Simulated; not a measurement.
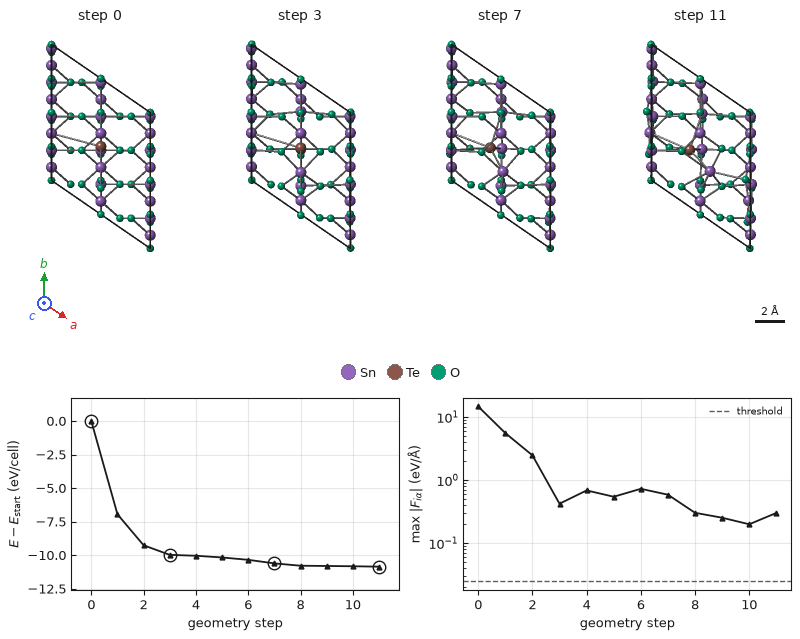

Frames of a relaxation of a defect cell of composition Sn$_{16}$TeO$_{31}$, marked on the history of the run. The picture is a ball-and-stick view of the cell of the calculation (origin shifted), seen along the c axis.

Case: Te on a O site (g), charge +0, atoms relaxed at the host's cell.

Theory: DFT PBE, scalar-relativistic, plane waves, PAW. Settings: plane-wave cutoff 420 eV; k-point mesh 2 × 2 × 2; occupations gaussian; smearing width 0.01 eV; mesh shifted by (0.5, 0.5, 0.5); no spin polarisation; atoms relaxed in a fixed cell; force threshold 0.025 eV/Å; at most 45 steps.

What happens along the run?

Answer. The run was cut off at its time limit before it had confirmed the relaxation, so the last structure need not be the relaxed one. Over 11 geometry steps the energy falls by 10.852 eV per cell of the calculation. Largest force component: 15 eV/Å at the start, 0.3 eV/Å at the end. The atom that moves furthest is the Te atom (0.85 Å along [−3 −2 −1]). By element the largest moves are Te 0.85 Å, Sn 0.76 Å, O 0.34 Å. The cell doesn't change. Some distances before and after: O–Sn 3.660 → 2.575 Å, Sn–Te 4.318 → 3.552 Å, O–Te 2.641 → 3.213 Å, Sn–Te 2.089 → 2.648 Å. Among the angles between lasting bonds that change: Te–Sn–O 180.0° → 127.6°, O–Sn–O 101.6° → 127.1°, Te–Sn–O 180.0° → 156.8°. Cost: 10 min on 4 threads of Arm Neoverse V1, on a shared host, peak memory 3.1 GiB. From step 0 to 3: a Sn atom moves most (0.51 Å), energy −9.972 eV per cell of the calculation. From step 3 to 7: the Te atom moves most (0.72 Å), energy −0.635 eV per cell of the calculation. From step 7 to 11: a Sn atom moves most (0.50 Å), energy −0.246 eV per cell of the calculation.
